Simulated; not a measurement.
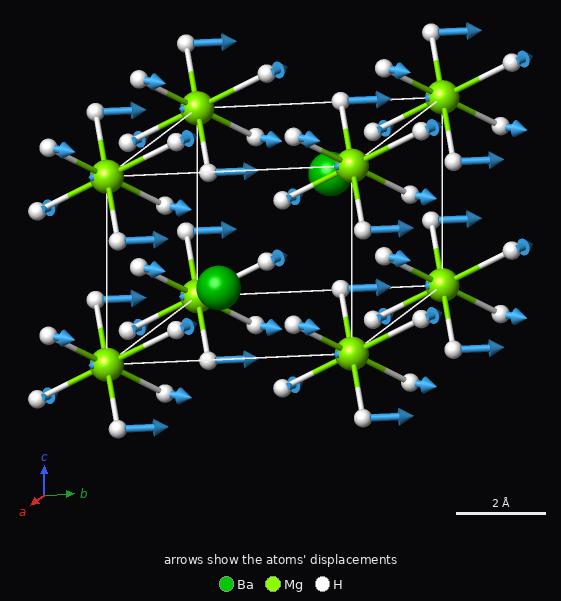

One vibrational mode of solid Ba$_{2}$MgH$_{6}$ at the zone centre. The blue arrows give the relative displacements of the atoms. A ball-and-stick model of the cell of the calculation, seen slightly off an axis. Only the shorter bonds are drawn.

Computed with DFT PBEsol, scalar-relativistic, plane waves, PAW. Set-up: plane-wave cutoff 420 eV; k-point mesh 6 × 6 × 6; occupations gaussian; smearing width 0.05 eV; no spin polarisation.

Frequencies are those without the non-analytic (LO–TO) term.

### What mode is this, and where does it lie in the spectrum?

This is the E_u mode (doubly degenerate; one member of the set is drawn) at 573 cm⁻¹, optical level 6 of 16, counted from below, infrared-active by symmetry. The Ba atoms stay at rest; the kinetic energy is shared as H 91 %, Mg 9 %.

Cost: the PBEsol phonon run behind this took 68 s on 2 threads of Arm Neoverse V1, with a peak memory of 0.6 GiB. The host was shared with other jobs. The program was a development build.
